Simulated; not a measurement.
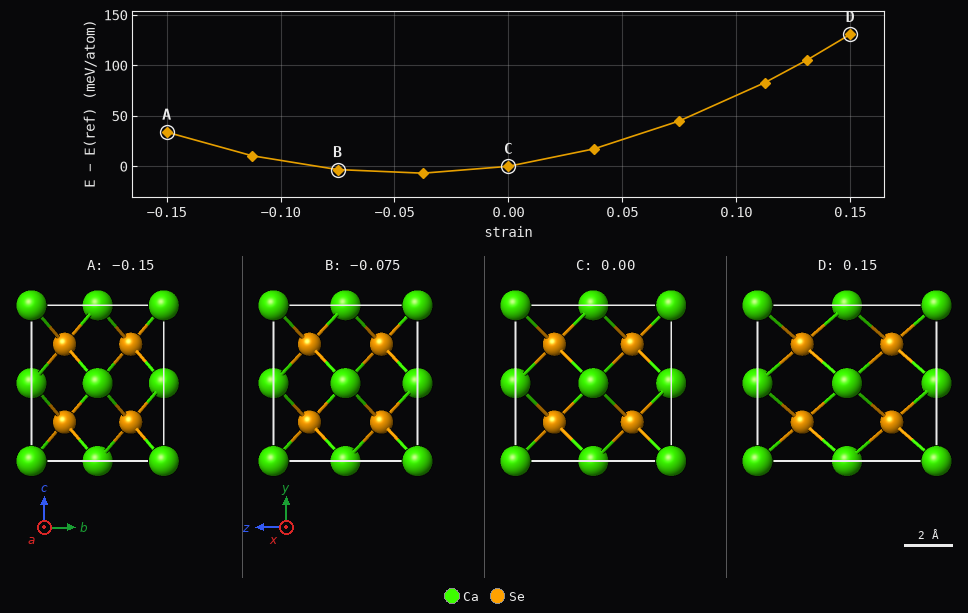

A crystal of CaSe (F-43m): the cell is strained along z alone, with the atoms kept at their fractional coordinates. x, y and z are the Cartesian axes of the input. The lettered frames are marked on the plot. A ball-and-stick model of the conventional cell (4 times the calculation's cell), seen along the a axis. Lengths and directions refer to the drawn axes.

Computed with DFT PBEsol, scalar-relativistic, plane waves, PAW. Set-up: plane-wave cutoff 420 eV; k-point mesh 6 × 6 × 6; occupations gaussian; smearing width 0.05 eV; no spin polarisation. Energies (free energies at the smearing named) are counted from the cell as listed in its source, which wasn't relaxed.

Q: Describe the profile.

A: Of the computed points the lowest is at the strain −0.0375, −6.8 meV/atom. The end points stand at 33.9 meV/atom (−0.15) and 130.7 meV/atom (0.15). The unrelaxed reference is under a pressure of −1.4 GPa, which tilts the curve. The distortion takes the space group from F-43m to I-4m2. At the strain −0.15 the cell of the drawing goes b 6.600 → 5.610 Å.

Time and hardware: 10 of the runs behind this (PBEsol single point; inputs of 2 atoms) took 2.1 to 5 s of wall time each (median 3.5 s), on one thread (processor not recorded). The program was a development build.
